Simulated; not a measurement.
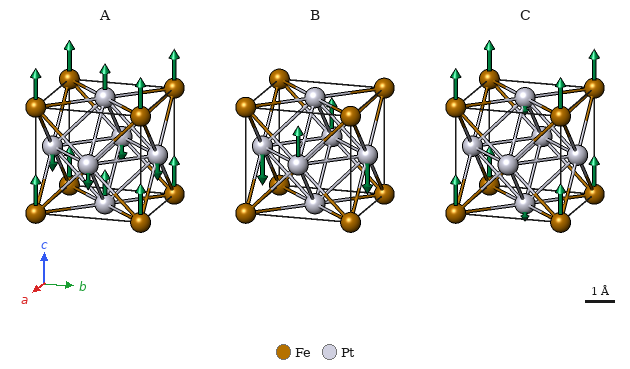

Three optical modes of a crystal of FePt$_{3}$ at the zone centre, in no order (one member of each degenerate set). The green arrows are the displacements of the atoms (eigenvector over the root of the mass), of arbitrary overall length and sign. Style: ball-and-stick. Shown: the cell of the calculation, slightly off an axis.

Theory: DFT PBE, scalar-relativistic, plane waves, PAW. Settings: plane-wave cutoff 420 eV; k-point mesh 12 × 12 × 12; occupations gaussian; smearing width 0.2 eV; collinear spin.

The frequencies depend somewhat on the k-mesh and the smearing.

> Order them from the lowest to the highest frequency (imaginary ones first).

B (103 cm⁻¹), C (147 cm⁻¹), A (181 cm⁻¹). B, T₂u: The Fe atoms stay at rest; all motion is along c; atoms of one kind move against one another, with no net shift of their sublattice. C, T₁u: All motion is along c; the kinetic energy is shared as Fe 74 %, Pt 26 %. A, T₁u: All motion is along c; the kinetic energy is shared as Pt 82 %, Fe 18 %. The crystal is metallic in this run.

The PBE phonon run behind this took 12 min of wall time on 2 threads of Arm Neoverse N1, with a peak memory of 4.1 GiB. Command: `dft run input.yaml --threads 2 --pin off --max-ram 7168MiB --backend cpu --events-out ev --progress --plain --runs-dir out`. The host was shared with other jobs. The program was a development build.
